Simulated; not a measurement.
The structure in question:

```
Ba Te
1.0
     6.82000    0.00000    0.00000
     0.00000    6.82000    0.00000
     0.00000    0.00000    6.82000
Ba Te
4 4
Direct
  0.00000 0.00000 0.00000
  0.00000 0.50000 0.50000
  0.50000 0.00000 0.50000
  0.50000 0.50000 0.00000
  0.50000 0.00000 0.00000
  0.50000 0.50000 0.50000
  0.00000 0.00000 0.50000
  0.00000 0.50000 0.00000
```

Q: Summarise the structure in words.

A: Chemical formula BaTe. It takes space group Fm-3m (No. 225) on a face-centred cubic lattice. Type of structure: rock salt (NaCl type). It has 8 atoms to the cell (4 Ba, 4 Te). Each Ba atom is coordinated by six Te in an octahedral arrangement at 3.41 Å. The coordination shell of Te holds six Ba in an octahedral arrangement at 3.41 Å. The bonds build a three-dimensional framework.

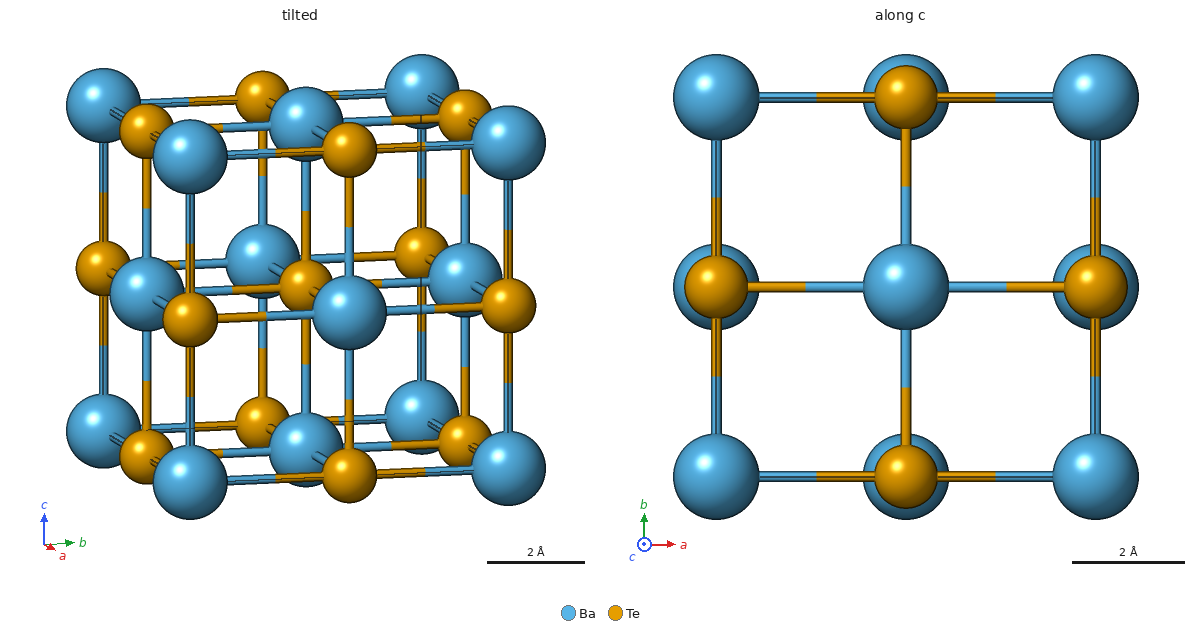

A ball-and-stick rendering, viewed slightly off an axis and along the c axis. The parallelepiped is the conventional unit cell. Colours: barium blue, tellurium orange.

The model was built from a structure as deposited in the Crystallography Open Database. Earlier steps of the study may have refined or changed the cell and positions. It went into a calculation with the program.

The run behind this (2 atoms in its input) took 18 s (wall time) on one thread (processor not recorded). Launch command: `dft run input.yaml --threads 1 --pin off --max-ram 2048MiB --backend cpu --events-out ev --progress --plain --runs-dir out`. The program was a development build.
